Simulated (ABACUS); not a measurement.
# NiH: 7 runs along one coordinate

System: NiH (Fm-3m, 2 atoms in the cell).
Method: Kohn-Sham DFT of a periodic cell, PBE, PseudoDojo NC SR 0.4.1 PBE standard, spin-polarised (ABACUS 3.10.1).

The 7 runs differ only in the geometry, by an even scaling of the cell at fixed fractional positions. The structure derives from a Materials Project entry.

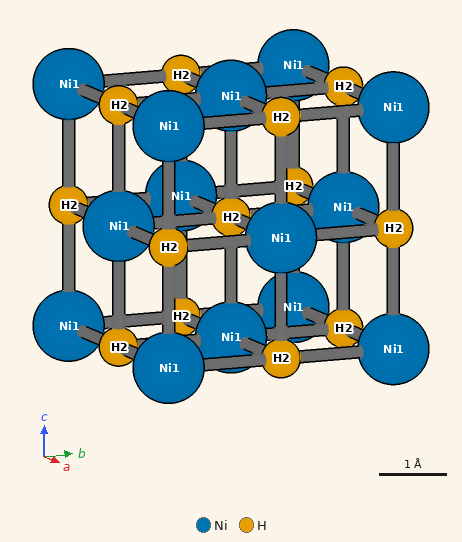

Figure 1. The structure of run 4 (ball-and-stick view of the cell 4 times as large as that of the calculation, set on its symmetry axes, seen slightly off an axis; atoms are numbered from 1 in the order of the input).

## The input of run 4
```
INPUT_PARAMETERS
suffix              NiH
calculation         scf
basis_type          pw
pseudo_dir          ./
symmetry            1
dft_functional      pbe
ecutwfc             98
pseudo_rcut         10
nspin               2
nbands              15
ks_solver           dav
smearing_method     fd
smearing_sigma      0.00367493
scf_thr             1e-08
scf_nmax            100
mixing_type         broyden
mixing_beta         0.4
cal_force           1
cal_stress          1
kpar                4
```

## File STRU of run 4
```
ATOMIC_SPECIES
Ni 58.6934 Ni.upf
H 1.0080 H.upf

LATTICE_CONSTANT
1.8897261246

LATTICE_VECTORS
0.0000000000 1.8386712457 1.8386712457
1.8386712457 0.0000000000 1.8386712457
1.8386712457 1.8386712457 0.0000000000

ATOMIC_POSITIONS
Direct

Ni
0.0
1
0.0000000000 0.0000000000 0.0000000000 1 1 1 mag 1

H
0.0
1
0.5000000000 0.5000000000 0.5000000000 1 1 1 mag 0
```

## File KPT of run 4
```
K_POINTS
0
Gamma
12 12 12 0 0 0
```

Command:
```bash
OMP_NUM_THREADS=1 mpirun -np 4 abacus > log
```

Lattice vectors (Å) and fractional positions of run 4:
```
   0.000000    1.838671    1.838671
   1.838671    0.000000    1.838671
   1.838671    1.838671    0.000000
Ni  0.000000  0.000000  0.000000
H   0.500000  0.500000  0.500000
```

Run 2 differs from it as follows:
```diff
-0.0000000000 1.8386712457 1.8386712457
-1.8386712457 0.0000000000 1.8386712457
-1.8386712457 1.8386712457 0.0000000000
+0.0000000000 1.8138212907 1.8138212907
+1.8138212907 0.0000000000 1.8138212907
+1.8138212907 1.8138212907 0.0000000000
```

## Results, with one run withheld

```tsv
run	volume per atom (Å³)	free energy per atom, from the lowest run given (meV)	pressure (GPa)
1	5.843	41.35	24.02
2	5.967	?	?
3	6.092	13.16	12.54
4	6.216	5.30	7.67
5	6.340	1.04	3.29
6	6.465	0.00	−0.65
7	6.589	1.87	−4.19
```

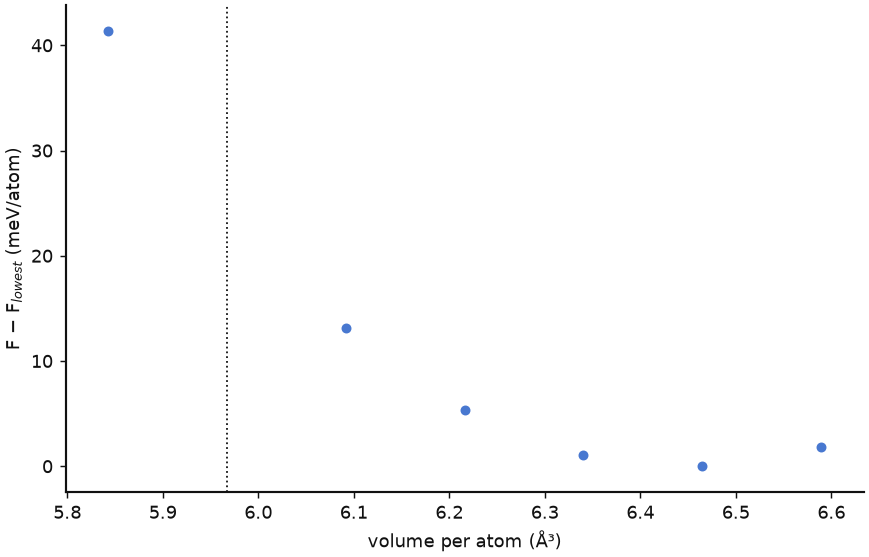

Figure 2. Free energy per atom of the runs given; the dotted line marks run 2.

What should run 2 give?

A cubic polynomial in V^(−2/3) (the Birch–Murnaghan form), fitted to the 6 runs given, misses them by at most 0.01 meV per atom. With x = V^(−2/3) − 0.29474 Å⁻², it reads F = 3.8206 + 1294 x + 1.0875e+05 x² + 73092 x³ (meV per atom). At run 2 it gives 25.08 meV per atom, and the run itself gives 25.03. The slope of the fit gives a pressure −dF/dV of 18.06 GPa there, and the run prints 17.97 GPa. The two needn't agree exactly: the fit is approximate, and the printed stress carries an error of its own. The fit has its minimum at 6.445 Å³ per atom, where V d²F/dV² gives 198 GPa: the bulk modulus at this level, since symmetry fixes the shape and the positions.

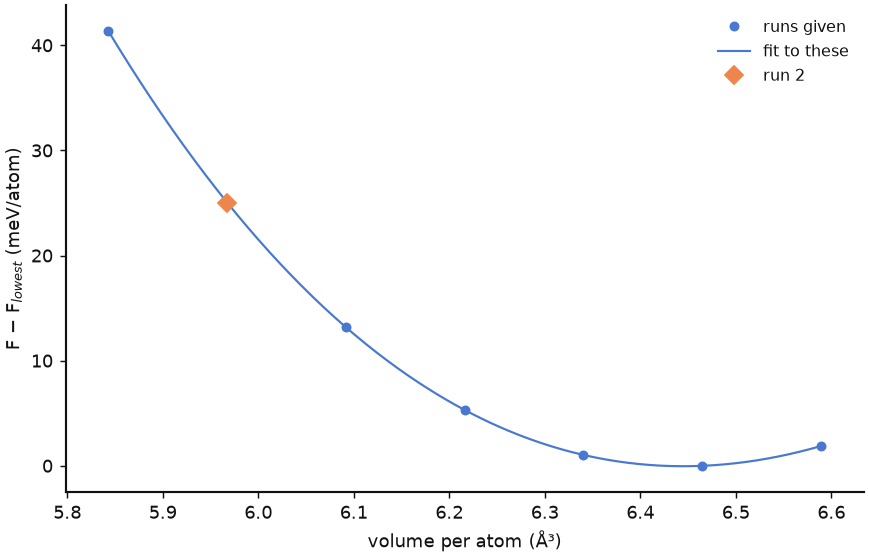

Figure 3. The fit and the withheld run.

## Some lines of the output (run 2)
```
[...]
                             Volume (A^3) = 11.9347
 E_Fermi        1.3541905783         18.4247080434
 E_Fermi        1.3799918468         18.7757523095
 E_Fermi        1.3737528084         18.6908658374
 E_Fermi        1.3769141667         18.7338783239
 E_Fermi        1.3783989484         18.7540798157
 E_Fermi        1.3781497950         18.7506899089
 E_Fermi        1.3781825972         18.7511362066
 E_KS(sigma->0) -336.7490633270      -4581.7060574094
 E_Fermi        1.3781982031         18.7513485351
 final etot is -4581.7091255 eV
 EFERMI = 18.751348535 eV
 TOTAL-PRESSURE: 179.656725 KBAR
 !FINAL_ETOT_IS -4581.7091254554288753 eV
```

Cost: 7 timed runs behind this (PBE equation of state; inputs of 2 atoms) needed 9.6 to 10 s of wall time each (median 9.8 s), on 4 MPI ranks of Intel Xeon Platinum 8259CL (Skylake/Cascade Lake). The hosts were shared with other jobs.
